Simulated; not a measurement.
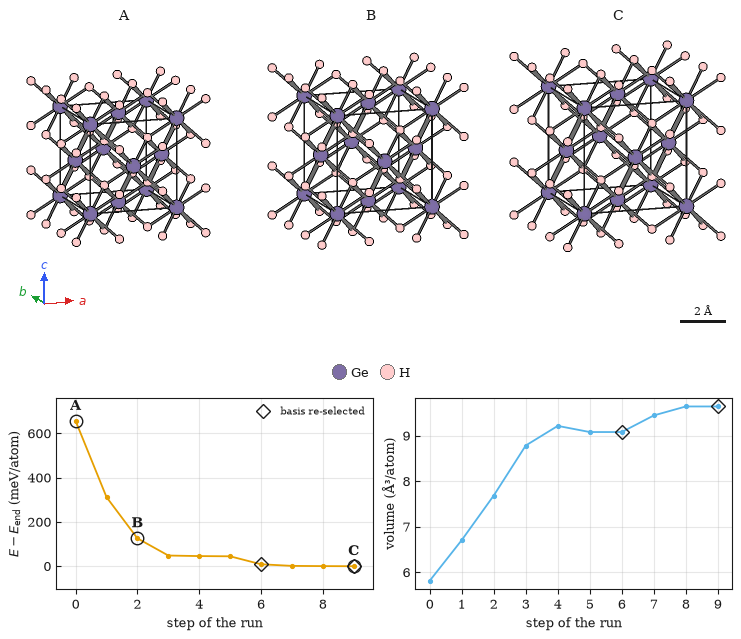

Frames of a relaxation of crystalline GeH₂ (a generated structure, set up in Fm-3m) (coarse preliminary run), marked on the history of the run. Style: ball-and-stick. Shown: the conventional cell (4 times the calculation's cell), slightly off an axis. Lengths and directions refer to the drawn axes.

Case: Zr → Ge on all its sites, cell and atoms relaxed.

The calculation used DFT PBE, scalar-relativistic, plane waves, PAW. Set-up: plane-wave cutoff 420 eV; k-point mesh 8 × 8 × 8; occupations gaussian; smearing width 0.1 eV; no spin polarisation; cell and atoms relaxed; force threshold 0.05 eV/Å; at most 60 steps.

> Describe the path.

No atom moves by more than 0.005 Å relative to the cell. The volume changes by +65.9 %, with a = b = c 4.117 → 4.873 Å (+18.4 %). Near-neighbour distances that change, for instance: Ge–H 1.783 → 2.110 Å. The space group stays Fm-3m (No. 225). The energy falls by 656 meV per atom in 7 accepted moves (9 points after the start). All forces vanish by symmetry, so only the cell relaxes. Pressure: 83.22 GPa at the start and 0.26 GPa at the end. The SCF was repeated twice at an unchanged geometry on a basis and grid sized afresh for the cell, which shifted the energy by 36.0 meV per atom at most. The run took about 4 core-seconds on a shared host. Energy changes below include the shifts from bases selected anew. From step 0 to 2: volume +32.2 %, energy −530 meV per atom. From step 2 to 9: volume +25.5 %, energy −126 meV per atom.

```csv
step,"E − E(0), meV/atom","pressure, GPa","volume, Å³/atom",note
0,0.00,83.22,5.816,
1,-344.11,44.33,6.708,
2,-530.46,20.52,7.688,
3,-608.05,4.25,8.787,
4,-610.59,-1.85,9.219,
5,-611.56,0.02,9.083,
6,-647.52,5.06,9.083,"same geometry, new basis"
7,-654.84,1.82,9.448,
8,-655.87,0.30,9.645,
9,-656.43,0.26,9.645,"same geometry, new basis"
```
